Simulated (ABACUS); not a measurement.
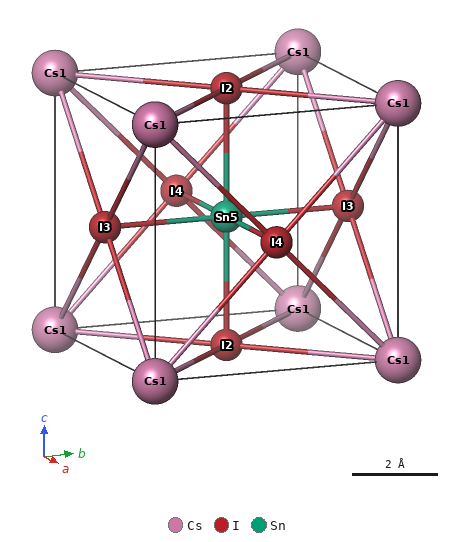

**Figure 1.** The input geometry (ball-and-stick view of the cell of the calculation, seen slightly off an axis; atoms are numbered from 1 in the order of the input). An atom can appear more than once, as a periodic image.

**Electronic-structure run, with input and output: CsSnI3 (part 1 of 2)**

System: CsSnI3 (Pm-3m, 5 atoms in the cell).
Method: Kohn-Sham DFT of a periodic cell, PBEsol, unnamed-code NC PBE, no spin polarisation (ABACUS 3.10.1).

The structure derives from an entry of the Crystallography Open Database.

**The input**
```
INPUT_PARAMETERS
suffix              CsSnI3
calculation         scf
basis_type          pw
pseudo_dir          ./
symmetry            1
dft_functional      pbesol
ecutwfc             73
pseudo_rcut         7
nspin               1
nbands              33
ks_solver           dav
smearing_method     fd
smearing_sigma      0.00367493
scf_thr             1e-08
scf_nmax            100
mixing_type         broyden
mixing_beta         0.7
cal_force           1
cal_stress          1
out_chg             1
out_pot             2
out_elf             1
```

**File STRU**
```
ATOMIC_SPECIES
Cs 132.9055 Cs.upf
I 126.9045 I.upf
Sn 118.7100 Sn.upf

LATTICE_CONSTANT
1.8897261246

LATTICE_VECTORS
6.2057000000 0.0000000000 0.0000000000
0.0000000000 6.2057000000 0.0000000000
0.0000000000 0.0000000000 6.2057000000

ATOMIC_POSITIONS
Cartesian

Cs
0.0
1
0.0000000000 0.0000000000 0.0000000000 1 1 1

I
0.0
3
3.1028500000 3.1028500000 0.0000000000 1 1 1
3.1028500000 0.0000000000 3.1028500000 1 1 1
0.0000000000 3.1028500000 3.1028500000 1 1 1

Sn
0.0
1
3.1028500000 3.1028500000 3.1028500000 1 1 1
```

**File KPT**
```
K_POINTS
0
Gamma
4 4 4 0 0 0
```

Launched with:
```bash
OMP_NUM_THREADS=1 mpirun -np 4 abacus > log
```

**The program's output**
```
ABACUS v3.10.1

               Atomic-orbital Based Ab-initio Computation at UStc

 ------------------------------------------------------------------------------------

 READING GENERAL INFORMATION
                           global_out_dir = OUT.CsSnI3/
                           global_in_card = INPUT
                               pseudo_dir = ./
                              orbital_dir =
                                    DSIZE = 4
                                    GSIZE = 1

 READING UNITCELL INFORMATION
                                    ntype = 3
                  lattice constant (Bohr) = 1.88973
              lattice constant (Angstrom) = 1

 READING ATOM TYPE 1
                               atom label = Cs
                      L=0, number of zeta = 1
                      L=1, number of zeta = 1
                      L=2, number of zeta = 1
             number of atom for this type = 1

 READING ATOM TYPE 2
                               atom label = I
                      L=0, number of zeta = 1
                      L=1, number of zeta = 1
                      L=2, number of zeta = 1
             number of atom for this type = 3

 READING ATOM TYPE 3
                               atom label = Sn
                      L=0, number of zeta = 1
                      L=1, number of zeta = 1
                      L=2, number of zeta = 1
             number of atom for this type = 1

                        TOTAL ATOM NUMBER = 5
CARTESIAN COORDINATES ( UNIT =       1.889726124600 Bohr ).
    atom                   x                   y                   z     mag                  vx                  vy                  vz
tauc_Cs1            0.0000000000        0.0000000000        0.0000000000  0.0000        0.0000000000        0.0000000000        0.0000000000
tauc_I1            3.1028500000        3.1028500000        0.0000000000  0.0000        0.0000000000        0.0000000000        0.0000000000
tauc_I2            3.1028500000        0.0000000000        3.1028500000  0.0000        0.0000000000        0.0000000000        0.0000000000
tauc_I3            0.0000000000        3.1028500000        3.1028500000  0.0000        0.0000000000        0.0000000000        0.0000000000
tauc_Sn1            3.1028500000        3.1028500000        3.1028500000  0.0000        0.0000000000        0.0000000000        0.0000000000

                          Volume (Bohr^3) = 1612.76
                             Volume (A^3) = 238.986

 Lattice vectors: (Cartesian coordinate: in unit of a_0)
              +6.2057                  +0                  +0
                   +0             +6.2057                  +0
                   +0                  +0             +6.2057
 Reciprocal vectors: (Cartesian coordinate: in unit of 2 pi/a_0)
            +0.161142                  -0                  +0
                   -0           +0.161142                  -0
                   +0                  -0           +0.161142
 The esolver type has been set to : ksdft_pw

                PAO radial cut off (Bohr) = 7

 Read in pseudopotential file is Cs.upf
                     pseudopotential type = NC
          exchange-correlation functional = PBE
                 nonlocal core correction = 1
                        valence electrons = 9
                                     lmax = 3
                           number of zeta = 3
                     number of projectors = 8
                           L of projector = 0
                           L of projector = 0
                           L of projector = 1
                           L of projector = 1
                           L of projector = 2
                           L of projector = 2
                           L of projector = 3
                           L of projector = 3
 XC functional updated to : pbesol
          exchange-correlation functional = PBESOL
                PAO radial cut off (Bohr) = 7

 Read in pseudopotential file is I.upf
                     pseudopotential type = NC
          exchange-correlation functional = PBE
                 nonlocal core correction = 1
                        valence electrons = 7
                                     lmax = 3
                           number of zeta = 2
                     number of projectors = 8
                           L of projector = 0
                           L of projector = 0
                           L of projector = 1
                           L of projector = 1
                           L of projector = 2
                           L of projector = 2
                           L of projector = 3
                           L of projector = 3
 XC functional updated to : pbesol
          exchange-correlation functional = PBESOL
                PAO radial cut off (Bohr) = 7

 Read in pseudopotential file is Sn.upf
                     pseudopotential type = NC
          exchange-correlation functional = PBE
                 nonlocal core correction = 1
                        valence electrons = 14
                                     lmax = 3
                           number of zeta = 3
                     number of projectors = 10
                           L of projector = 0
                           L of projector = 0
                           L of projector = 0
                           L of projector = 1
                           L of projector = 1
                           L of projector = 1
                           L of projector = 2
                           L of projector = 2
                           L of projector = 3
                           L of projector = 3
 XC functional updated to : pbesol
          exchange-correlation functional = PBESOL
     initial pseudo atomic orbital number = 26

 SETUP THE ELECTRONS NUMBER
            electron number of element Cs = 9
      total electron number of element Cs = 9
             electron number of element I = 7
       total electron number of element I = 21
            electron number of element Sn = 14
      total electron number of element Sn = 14
            AUTOSET number of electrons:  = 44
                           occupied bands = 22
                                   NBANDS = 33
                                   NLOCAL = 45

%%%%%%%%%%%%%%%%%%%%%%%%%%%%%%%%%%%%%%%%%%%%%%%%%%%%%%%%%%%%%%%%%%%%%%%%%%%%%%%%%%%%%%%%%%%%%%%%%%%%%%%%%%
 Warning: the number of valence electrons in pseudopotential > 1 for Cs: [Xe] 6s1
 Warning: the number of valence electrons in pseudopotential > 4 for Sn: [Kr] 4d10 5s2 5p2
 Pseudopotentials with additional electrons can yield (more) accurate outcomes, but may be less efficient.
 If you're confident that your chosen pseudopotential is appropriate, you can safely ignore this warning.
%%%%%%%%%%%%%%%%%%%%%%%%%%%%%%%%%%%%%%%%%%%%%%%%%%%%%%%%%%%%%%%%%%%%%%%%%%%%%%%%%%%%%%%%%%%%%%%%%%%%%%%%%%

 SETUP THE PLANE WAVE BASIS
 energy cutoff for charge/potential (unit:Ry) = 292
            fft grid for charge/potential = [ 64, 64, 64 ]
                        fft grid division = [ 1, 1, 1 ]
        big fft grid for charge/potential = [ 64, 64, 64 ]
                                     nbxx = 65536
                                     nrxx = 65536

 SETUP PLANE WAVES FOR CHARGE/POTENTIAL
                    number of plane waves = 135883
                         number of sticks = 3189

 PARALLEL PW FOR CHARGE/POTENTIAL
     PROC   COLUMNS(POT)             PW
        1            796          33972
        2            798          33970
        3            797          33971
        4            798          33970
 --------------- sum -------------------
        4           3189         135883
                            number of |g| = 843
                                  max |g| = 26.4082
                                  min |g| = 0.0259668

----------- Double Check Mixing Parameters Begin ------------
mixing_type: broyden
mixing_beta: 0.7
mixing_gg0: 1
mixing_gg0_min: 0.1
mixing_ndim: 8
----------- Double Check Mixing Parameters End ------------

 LATTICE VECTORS: (CARTESIAN COORDINATE: IN UNIT OF A0)
              +6.2057                  +0                  +0
                   +0             +6.2057                  +0
                   +0                  +0             +6.2057
                       right hand lattice = 1
                                   NORM_A = 6.2057
                                   NORM_B = 6.2057
                                   NORM_C = 6.2057
                           ALPHA (DEGREE) = 90
                           BETA  (DEGREE) = 90
                           GAMMA (DEGREE) = 90

 The lattice vectors have been changed (STRU_SIMPLE.cif)

(for optimal symmetric configuration:)
                             BRAVAIS TYPE = 1
                     BRAVAIS LATTICE NAME = 01. Cubic P (simple)
                                    ibrav = 1
                                    IBRAV = 1
                                  BRAVAIS = SIMPLE CUBIC
                       LATTICE CONSTANT A = 6.2057
Original cell was already a primitive cell.
                        ROTATION MATRICES = 48
              PURE POINT GROUP OPERATIONS = 48
                   SPACE GROUP OPERATIONS = 48
                              POINT GROUP = O_h
               POINT GROUP IN SPACE GROUP = O_h

 SETUP K-POINTS
                                    nspin = 1
                   Input type of k points = Monkhorst-Pack(Gamma)
                                   nkstot = 64
                       right hand lattice = 1
(for reciprocal lattice: )
                             BRAVAIS TYPE = 1
                     BRAVAIS LATTICE NAME = 01. Cubic P (simple)
                                    ibrav = 1
                       right hand lattice = 1
(for k-lattice: )
                             BRAVAIS TYPE = 1
                     BRAVAIS LATTICE NAME = 01. Cubic P (simple)
                                    ibrav = 1
                       right hand lattice = 1
                        ROTATION MATRICES = 48
                               nkstot_ibz = 10
K-POINTS REDUCTION ACCORDING TO SYMMETRY
     IBZ    DIRECT_X    DIRECT_Y    DIRECT_Z  WEIGHT  ibz2bz
       1  0.00000000  0.00000000  0.00000000  0.0156       0
       2  0.25000000  0.00000000  0.00000000  0.0938       1
       3  0.50000000  0.00000000  0.00000000  0.0469       2
       4  0.25000000  0.25000000  0.00000000  0.1875       5
       5  0.50000000  0.25000000  0.00000000  0.1875       6
       6  0.50000000  0.50000000  0.00000000  0.0469      10
       7  0.25000000  0.25000000  0.25000000  0.1250      21
       8  0.50000000  0.25000000  0.25000000  0.1875      22
       9  0.50000000  0.50000000  0.25000000  0.0938      26
      10  0.50000000  0.50000000  0.50000000  0.0156      42

                               nkstot now = 10
[... K-POINTS DIRECT COORDINATES: 10 rows ...]

           k-point number in this process = 10
       minimum distributed K point number = 10
[... stars of the k points ...]

[... K-POINTS CARTESIAN COORDINATES: 10 rows ...]

[... K-POINTS DIRECT COORDINATES: 10 rows ...]

 SETUP PLANE WAVES FOR WAVE FUNCTIONS
     energy cutoff for wavefunc (unit:Ry) = 73
              fft grid for wave functions = [ 64, 64, 64 ]
                    number of plane waves = 19933
                         number of sticks = 885

 PARALLEL PW FOR WAVE FUNCTIONS
     PROC   COLUMNS(POT)             PW
        1            221           4983
        2            221           4983
        3            222           4984
        4            221           4983
 --------------- sum -------------------
        4            885          19933

 SETUP NONLOCAL PSEUDOPOTENTIALS IN PLANE WAVE BASIS
 Cs non-local projectors:
 projector 1 L=0
 projector 2 L=0
 projector 3 L=1
 projector 4 L=1
 projector 5 L=2
 projector 6 L=2
 projector 7 L=3
 projector 8 L=3
 I non-local projectors:
 projector 1 L=0
 projector 2 L=0
 projector 3 L=1
 projector 4 L=1
 projector 5 L=2
 projector 6 L=2
 projector 7 L=3
 projector 8 L=3
 Sn non-local projectors:
 projector 1 L=0
 projector 2 L=0
 projector 3 L=0
 projector 4 L=1
 projector 5 L=1
 projector 6 L=1
 projector 7 L=2
 projector 8 L=2
 projector 9 L=3
 projector 10 L=3
      TOTAL NUMBER OF NONLOCAL PROJECTORS = 164

 Init Non-Local PseudoPotential table :
 Init Non-Local-Pseudopotential done.

                                     npwx = 4284

 Make real space PAO into reciprocal space.
       max mesh points in Pseudopotential = 701
     dq(describe PAO in reciprocal space) = 0.01
                                    max q = 1030

 number of pseudo atomic orbitals for Cs is 3
WARNING: norm of atomic wavefunction # 2 of atomic type Cs is 0.999958, renormalized
WARNING: norm of atomic wavefunction # 3 of atomic type Cs is 0.875146, renormalized

 number of pseudo atomic orbitals for I is 2
WARNING: norm of atomic wavefunction # 1 of atomic type I is 0.999992, renormalized
WARNING: norm of atomic wavefunction # 2 of atomic type I is 0.999408, renormalized

 number of pseudo atomic orbitals for Sn is 3
WARNING: norm of atomic wavefunction # 2 of atomic type Sn is 0.999783, renormalized
WARNING: norm of atomic wavefunction # 3 of atomic type Sn is 0.99206, renormalized

 -------------------------------------------
 SELF-CONSISTENT
 -------------------------------------------
                                 init_chg = atomic

 PW ALGORITHM --------------- ION=   1  ELEC=   1--------------------------------

 Notice: Threshold on eigenvalues was too large.
 hsover_error=0.44 > DRHO=0.111321
 Origin diag ethr = 0.01
 New diag ethr = 0.000253003

 Density error is 0.111435426468
                          Error Threshold = 0.000253002844503
----------------------------------------------------------
     Energy           Rydberg                 eV
----------------------------------------------------------
 E_KohnSham     -286.1540339111      -3893.3253668760
 E_Harris       -287.8337042549      -3916.1784543129
 E_Fermi        0.3103529842         4.2225689770
----------------------------------------------------------

 PW ALGORITHM --------------- ION=   1  ELEC=   2--------------------------------

 Density error is 0.00892124867075
                          Error Threshold = 0.000253262332883
----------------------------------------------------------
     Energy           Rydberg                 eV
----------------------------------------------------------
 E_KohnSham     -286.1724222940      -3893.5755536604
 E_Harris       -285.7898365854      -3888.3702080503
 E_Fermi        0.3050290516         4.1501331577
```
